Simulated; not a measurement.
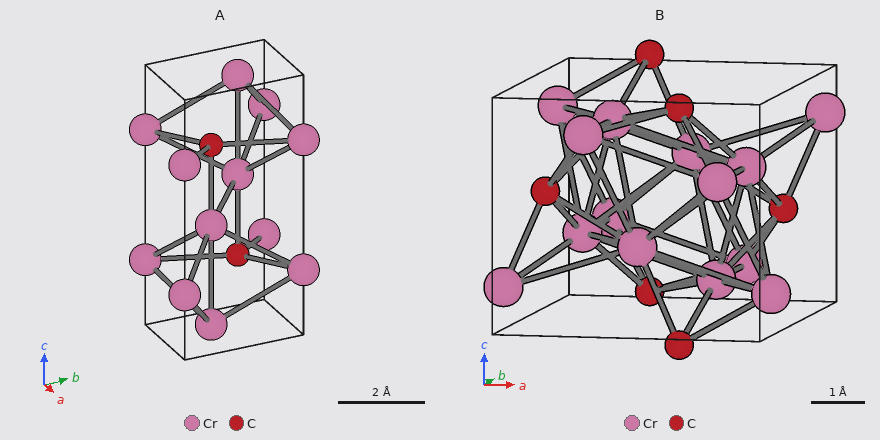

Two structures of Cr₃C, each relaxed to rest (conventional cells in solid outline, small ones repeated, not to one scale). Method: DFT PBE, scalar-relativistic, plane waves, PAW, without spin polarisation (spin-restricted runs, not always the ground states).

State the structure in each panel.

A: 8 atoms a cell on a primitive hexagonal lattice, P6_3/mmc. B: 16 atoms a cell on a primitive orthorhombic lattice, Pnma.

Which is the more stable form at this level of theory?

B is lower, by 565 meV/atom at this level of theory (energies at zero smearing). Volumes: A 10.0, B 9.7 Å³/atom.

One or both may be structure types tried for this composition rather than known phases.

Of two timed runs behind this (PBE cell relaxation), the shorter took 1.7 min of wall time and the longer 4.9 min, on 1 to 4 threads of Arm Neoverse V1. Shared hosts; development build.
